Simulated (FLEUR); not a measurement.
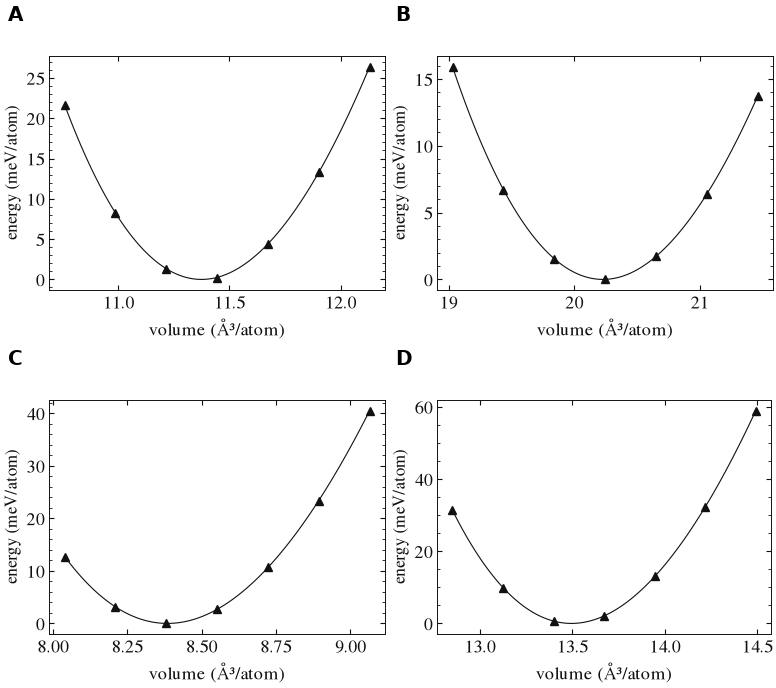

Each panel shows the energy against volume for one of these solids: GaN, F-43m (No. 216); MgSe, Fm-3m (No. 225); Rh, Fm-3m (No. 225); TiB₂, P6/mmm (No. 191).

Calculation (FLEUR MaX-R8.1 (later development tree)): all-electron LAPW DFT, no spin polarisation; energies at scaled volumes of the given cell, shape and fractions fixed, counted from the fit's minimum, third-order Birch-Murnaghan fit. Level: PBEsol.

Question: Match the panels to the solids.

Answer: A is GaN (energy from 0.24 meV/atom to 26.39 meV/atom, V0 11.37 Å³/atom, B0 188 GPa); B is MgSe (energy from 0.01 meV/atom to 15.92 meV/atom, V0 20.23 Å³/atom, B0 64.8 GPa); C is TiB₂ (energy from 0.01 meV/atom to 40.49 meV/atom, V0 8.385 Å³/atom, B0 267 GPa); D is Rh (energy from 0.70 meV/atom to 58.91 meV/atom, V0 13.49 Å³/atom, B0 296 GPa).

For TiB₂, limits of the calculation: the atomic fractions, and in a volume scan the shape, are frozen while scaling, which makes layered, chain and framework solids too stiff.
